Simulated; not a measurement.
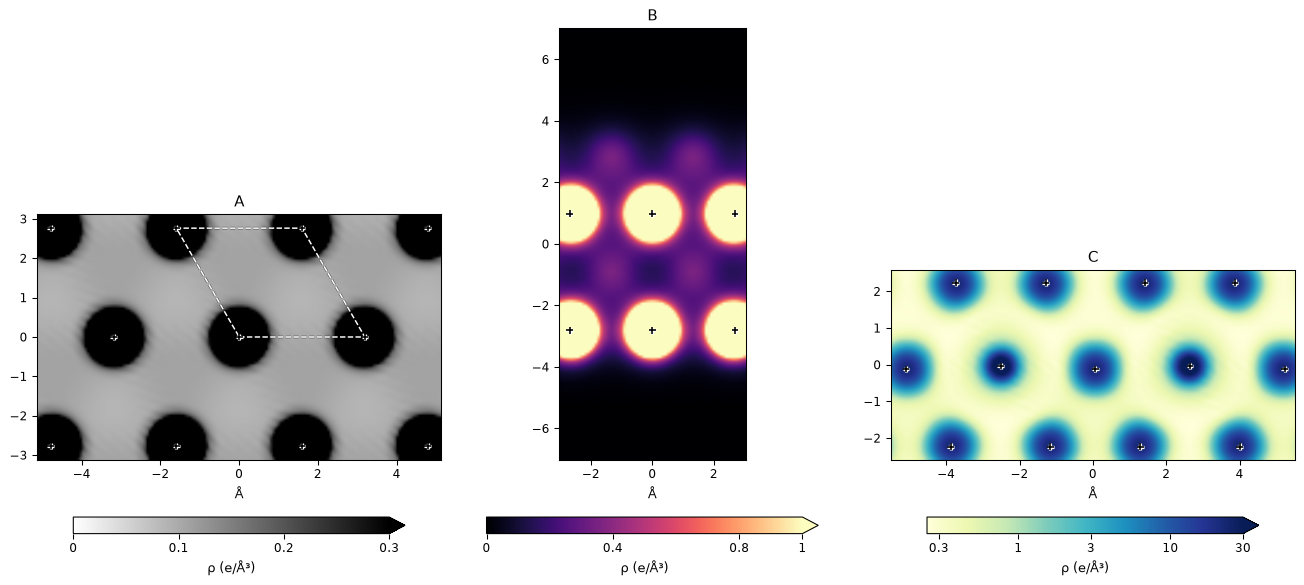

The valence charge density (pseudo) of 3 systems, each on a plane through atoms (crosses mark nuclei in the plane).

Level of theory: DFT r2SCAN, scalar-relativistic, plane waves, PAW.

System 1: Rh (slab), the (010) plane of the calculation cell, a cut from vacuum to vacuum. Relaxed with some atoms or directions held in place (force components of up to 0.5 eV/Å remain); computed without spin polarisation.

```yaml
crystal:
  lattice:
    - [2.68694, 0.00000, 0.00000]
    - [0.00000, 2.68694, 0.00000]
    - [0.00000, 0.00000, 22.69986]
  atoms:
    - { symbol: Rh, position: [0.50000, 0.50000, 0.37445] }
    - { symbol: Rh, position: [0.00000, 0.00000, 0.45815] }
    - { symbol: Rh, position: [0.50000, 0.50000, 0.54193] }
    - { symbol: Rh, position: [0.00000, 0.00000, 0.62236] }
```

System 2: Mg, the (001) plane of the conventional cell. Space group P6₃/mmc.

```yaml
crystal:
  lattice:
    - [3.19222, 0.00000, 0.00000]
    - [-1.59611, 2.76455, 0.00000]
    - [0.00000, 0.00000, 5.10651]
  atoms:
    - { symbol: Mg, position: [0.33333, 0.66667, 0.25000] }
    - { symbol: Mg, position: [0.66667, 0.33333, 0.75000] }
```

System 3: Cr3Ge, the (001) plane of the conventional cell. Space group P6₃/mmc; a generated structure, not necessarily the stable one; computed pressure about −5 GPa in this cell; computed without spin polarisation.

```
Cr Ge
1.0
     5.16423    0.00000    0.00000
    -2.58212    4.47236    0.00000
     0.00000    0.00000    4.25658
Cr Ge
6 2
Cartesian
  2.5821 3.0572 1.0641
  -1.3566 3.7648 3.1924
  1.2256 0.7076 1.0641
  0.0000 1.4152 3.1924
  3.9387 0.7076 1.0641
  1.3565 3.7648 3.1924
  0.0000 2.9816 1.0641
  2.5821 1.4908 3.1924
```

Question: Match each panel to its system.

Answer: Panel A is system 2, Mg: the plane holds Mg. Mg–Mg (3.19 Å): ρ is about 0.1 e/Å³ halfway. Panel B is system 1, Rh: the plane holds Rh. Rh–Rh (2.69 Å): ρ is about 0.35 e/Å³ halfway. Panel C is system 3, Cr3Ge: the plane holds Cr and Ge. Cr–Cr (2.45 Å): the density is about 0.42 e/Å³ at the midpoint.

Cost: 3 timed runs behind this (inputs of 2 to 8 atoms) took 3.9 to 35 s of wall time each, on 1 to 2 threads of Intel Xeon 6975P-C (Granite Rapids) or Intel Xeon Platinum 8488C (Sapphire Rapids). Of these: r2SCAN single point (2 atoms), 3.9 s on one thread; r2SCAN relaxation (4 atoms), 35 s on 2 threads. Launch command of the longest: `dft run input.yaml --threads 2 --pin off --max-ram 5120MiB --backend cpu --events-out ev --progress --plain --runs-dir out`. The times give a sense of scale, and aren't a controlled comparison. The hosts were shared, so the times are rough. The program was a development build.
